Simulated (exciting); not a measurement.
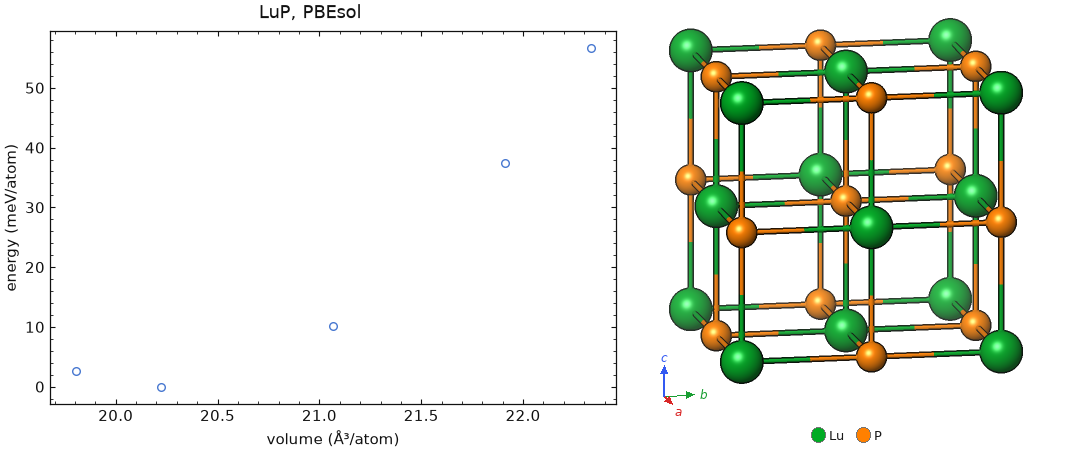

The figure shows the energy against volume for LuP, space group Fm-3m (No. 225). The conventional cell is drawn beside the plot.

Cell as given: a = 3.906 Å, b = 3.906 Å, c = 3.906 Å, α = 60.00°, β = 60.00°, γ = 60.00°; 2 atoms.

Calculation (exciting sodium): all-electron LAPW DFT, no spin polarisation; energies at scaled volumes of the given cell, shape and fractions fixed, counted from the fit's minimum, third-order Birch-Murnaghan fit. Level: PBEsol.

k mesh 8×8×8; occupations Fermi–Dirac; smearing width 0.05 eV; potentials all electron LAPW+lo, shipped species files; program settings rgkmax 7.8.

The points at volume 20.65 Å³/atom and 21.49 Å³/atom are left out of the plot. What values does the calculation give there?

| volume (Å³/atom) | energy (meV/atom) |
| --- | --- |
| 20.65 | 2.82 |
| 21.49 | 22.07 |

Time and hardware: 7 of the runs behind this (PBEsol equation of state; inputs of 2 atoms) needed 53 to 66 s of wall time each (median 59 s), on one thread of Arm Neoverse V2. Launch command: `OMP_NUM_THREADS=1 exciting_smp`. The hosts were shared with other jobs, which can slow a run.
